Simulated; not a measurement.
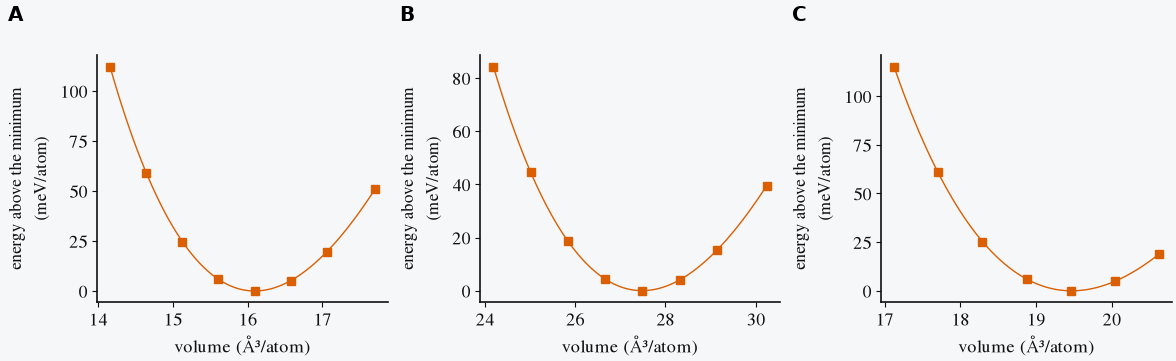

Each panel shows the energy above the minimum against volume for one of these solids: NbGa₃, I4/mmm (No. 139); YTl, Pm-3m (No. 221); ZrGeSe, P4/nmm (No. 129).

Computed with an electronic-structure code: third-order Birch-Murnaghan fit to density functional energies at scaled volumes of the given relaxed cell, shape and atoms relaxed at each volume (as far as symmetry leaves them free); energies count from the fitted minimum; plane waves with PAW datasets, Γ-centred k mesh. Level: PBE, no spin polarisation.

Which panel belongs to which solid?

A is NbGa₃ (energy above the minimum from 0.0 meV/atom to 112.1 meV/atom, V0 16.09 Å³/atom, B0 122 GPa); B is YTl (energy above the minimum from −0.1 meV/atom to 84.3 meV/atom, V0 27.48 Å³/atom, B0 54.4 GPa); C is ZrGeSe (energy above the minimum from −0.1 meV/atom to 115.1 meV/atom, V0 19.47 Å³/atom, B0 99.6 GPa).

Time and hardware: 23 of the runs behind this (inputs of 2 to 6 atoms) needed 3.7 s to 4 min of wall time each (median 1.9 min), on one thread of Arm Neoverse V1. The hosts were shared with other jobs. The program was a development build.
